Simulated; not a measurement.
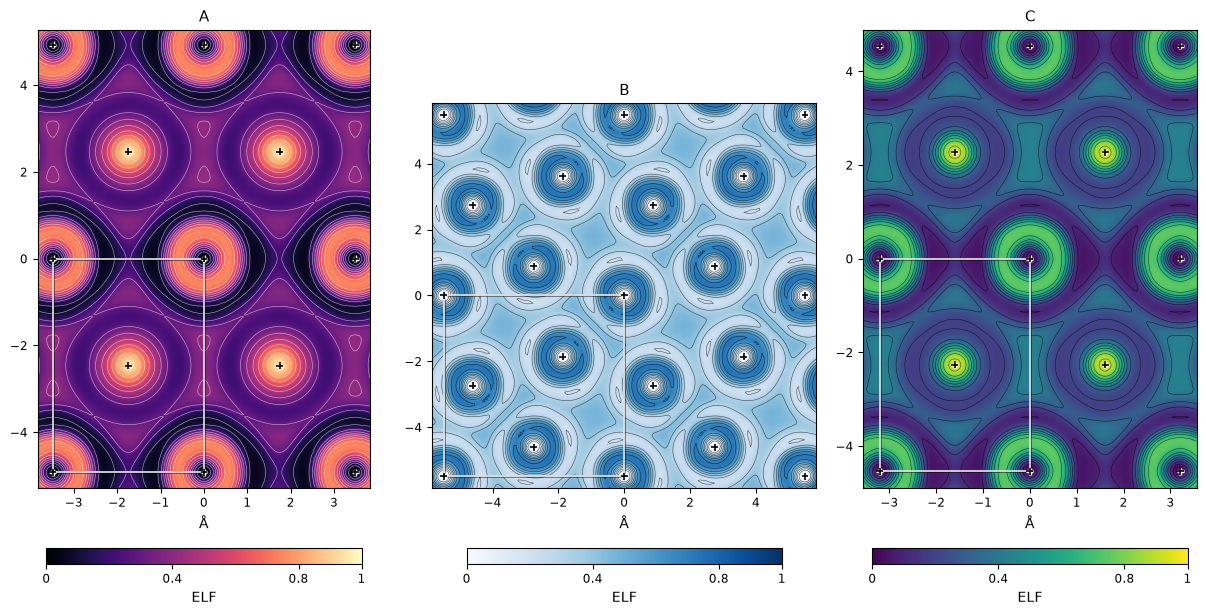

The electron localisation function of 3 systems, each on a plane through atoms (crosses mark nuclei in the plane).

Method: DFT PBEsol, scalar-relativistic, plane waves, PAW.

System 1: BW2, the (001) plane of the conventional cell. Space group I4/mcm; computed pressure about 10 GPa in this cell.

System 2: ScCd, the (101̄) plane of the conventional cell. Space group Pm-3m; computed without spin polarisation.

System 3: ScCu, the (101) plane of the conventional cell. Space group Pm-3m; computed without spin polarisation.

```
Sc Cu
1.0
     3.20936    0.00000    0.00000
     0.00000    3.20936    0.00000
     0.00000    0.00000    3.20936
Sc Cu
1 1
Direct
  0.00000 0.00000 0.00000
  0.50000 0.50000 0.50000
```

Match each panel to its system.

Answer. Panel A is system 2, ScCd: the plane holds Sc and Cd. Sc–Cd (3.02 Å): the ELF is about 0.30 at the midpoint (no localised pair shows between them). Panel B is system 1, BW2: the plane holds W. W–W (2.63 Å): the ELF is about 0.45 at the midpoint. Panel C is system 3, ScCu: the plane holds Sc and Cu. Sc–Cu (2.78 Å): the ELF is about 0.25 at the midpoint (no shared electron pair shows on this line).

Run times: 3 timed runs behind this (inputs of 2 to 6 atoms) took 15 to 68 s of wall time each, on one thread of Arm Neoverse V1. Launch command: `dft run input.yaml --threads 1 --pin off --max-ram 2560MiB --backend cpu --events-out ev --progress --plain --runs-dir out`. The hosts were shared, so the times are rough. The program was a development build.
